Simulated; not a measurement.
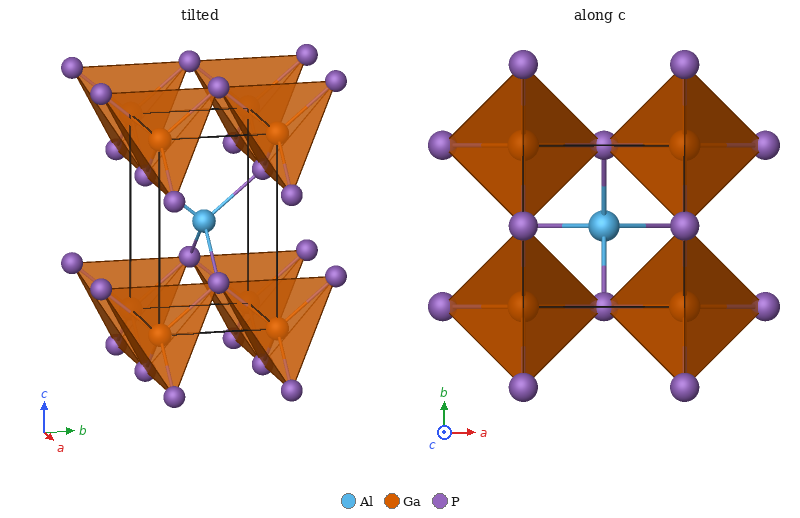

A polyhedral rendering, viewed slightly off an axis and along the c axis. Lines trace the edges of the simulation cell. Some neighbours outside the box are added.

The run was set up as follows:
```yaml
crystal:
  lattice:
    - [3.5562529528, 0.0, 0.0]
    - [0.0, 3.5562529528, 0.0]
    - [0.0, 0.0, 5.8920564348]
  atoms:
    - { symbol: Al, position: [0.5, 0.5, 0.5] }
    - { symbol: Ga, position: [0.0, 0.0, 0.0] }
    - { symbol: P, position: [0.0, 0.5, 0.2503912] }
    - { symbol: P, position: [0.5, 0.0, 0.7496088] }
basis:
  ecutwfc: 420
kpoints:
  mp_grid: { grid: [8, 8, 6] }
hamiltonian:
  xc: pbe
scf:
  occupations: { method: gaussian, width: 0.05 }
output:
  forces: true
  stress: true
  eigenvalues: true
```
Run as:
```sh
dft run input.yaml --threads 1 --pin off --max-ram 2560MiB --backend cpu --events-out ev --progress --plain --runs-dir out
```

Method used: DFT PBE, scalar-relativistic, plane waves, PAW. It ran with a kinetic-energy cutoff of 420 eV, 8×8×6 k-mesh, Gaussian smearing of 0.05 eV, no spin polarisation.

Question: Classify it as metallic or gapped, with the value.

Answer: A semiconductor at this level, with a gap of 0.64 eV on the k-mesh (the true edges may lie between mesh points, so the gap can be somewhat smaller).

Question: How far is the cell from zero pressure?

Answer: The computed pressure is 10.7 GPa (compressed: it would expand). The stress isn't hydrostatic: its largest component is 15.6 GPa in size.

The model was built from a structure listed in the Materials Project. The cell was then strained or its atoms displaced on purpose. An electronic-structure calculation with the program was run on it.

At this level of theory the cell isn't at rest (compressed, at 11 GPa), so its distances can differ from those at equilibrium, the more so the softer the solid.

Run time: the PBE single point behind this (4 atoms in its input) took 15 s on one thread of Intel Xeon at 2.5 GHz (Skylake/Cascade Lake), with a peak memory of 0.41 GiB. The host was shared with other jobs. The program was a development build.
